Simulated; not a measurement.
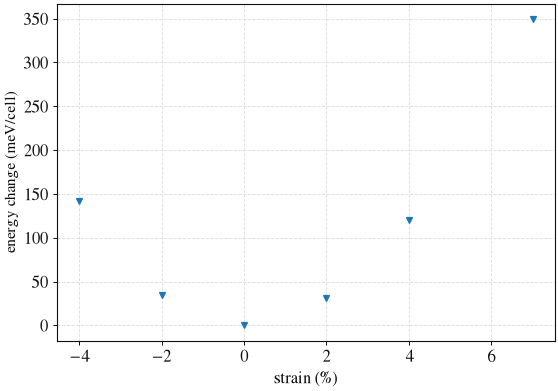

The plot gives the computed energy change against strain for MoSe₂ (a slab or sheet, periodic in two directions).

Starting cell:
```
CELL_PARAMETERS angstrom
3.28220 0.00000 0.00000
-1.64110 2.84250 0.00000
0.00000 0.00000 32.68320
ATOMIC_POSITIONS crystal
Se 0.33333 0.66667 0.44874
Mo 0.00000 0.00000 0.50000
Se 0.33333 0.66667 0.55124
```

Method: a free-standing sheet under strain in its plane, atoms relaxed at each strain, energy counts from the given unstrained cell, the sheet is isolated along c, plane waves with PAW datasets, Γ-centred k mesh. Level: PBE with D3(BJ), no spin polarisation.

- wave cutoff: 420 eV
- k mesh: 12×12×1
- occupations: Gaussian
- smearing width: 0.02 eV
- boundary: isolated
- strain kind: biaxial

Question: Is the given structure stable along this path?

Answer: Yes: the energy rises on both sides of the starting structure, which is therefore a minimum along this path.

Limits of the calculation: a crossing between the sampled k points may be missed; structure snapped to symmetry; xc potential rough in thin density.

Wall time of the runs with 3 atoms in the input: PBE+D3(BJ) cell relaxation, 6.3 s on 4 threads; PBE+D3(BJ) relaxation (5 runs), 11 to 17 s each on 2 threads. They ran on AMD EPYC 9R45 (Zen 5). This isn't a like-for-like benchmark. The hosts were shared, and the program was a development build.
